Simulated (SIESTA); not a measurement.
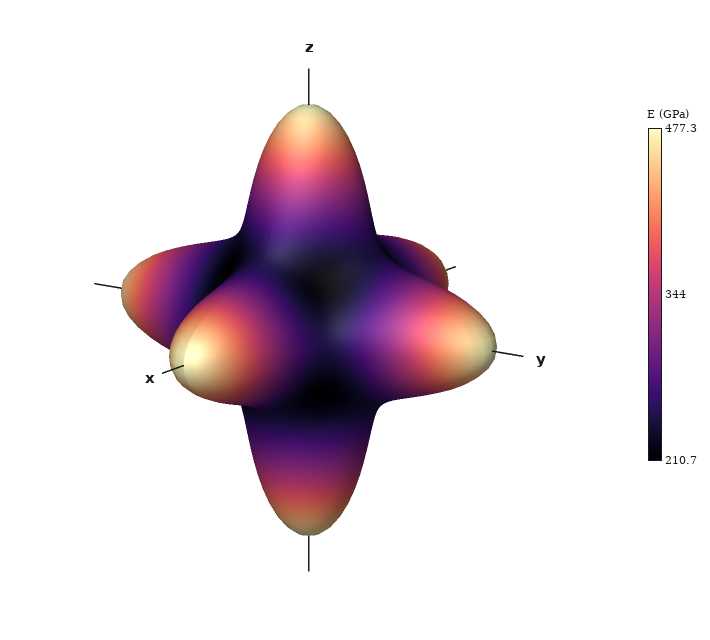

Young's modulus as a surface whose radius and colour give its value in each direction for ZrN, space group Fm-3m (No. 225).

Over all directions E runs from 211 to 477 GPa, a ratio of 2.3. E is 477 GPa along x, y and z alike, and 211 GPa along the body diagonal x + y + z. The Hill averages are K = 266 GPa and G = 114 GPa; K/G = 2.33.

Method: DFT in numerical atomic orbitals with pseudopotentials, no spin polarisation; elastic constants in Voigt order on the axes of the given cell (SIESTA 5.4.2). Level: PBEsol.

- k mesh: 8×8×8
- occupations: Fermi–Dirac
- smearing width: 0.05 eV
- potentials: PseudoDojo 0.4 standard, converted to PSML, two zetas on semicore shells
- program settings: basis DZP, mesh cutoff 800 Ry

Starting cell:
```
CELL_PARAMETERS angstrom
0.00000 2.28862 2.28862
2.28862 0.00000 2.28862
2.28862 2.28862 0.00000
ATOMIC_POSITIONS crystal
Zr 0.50000 0.50000 0.50000
N 0.00000 0.00000 0.00000
```

Limits of the calculation: mulliken charges of long orbitals.

Wall time of the runs with 2 atoms in the input: PBEsol relaxation (11 runs), 43 to 50 s each; PBEsol elastic-constant run, 9.2 min. They ran on one thread of AMD EPYC 9R45 (Zen 5). This isn't a like-for-like benchmark. The hosts were shared, so the times are rough.
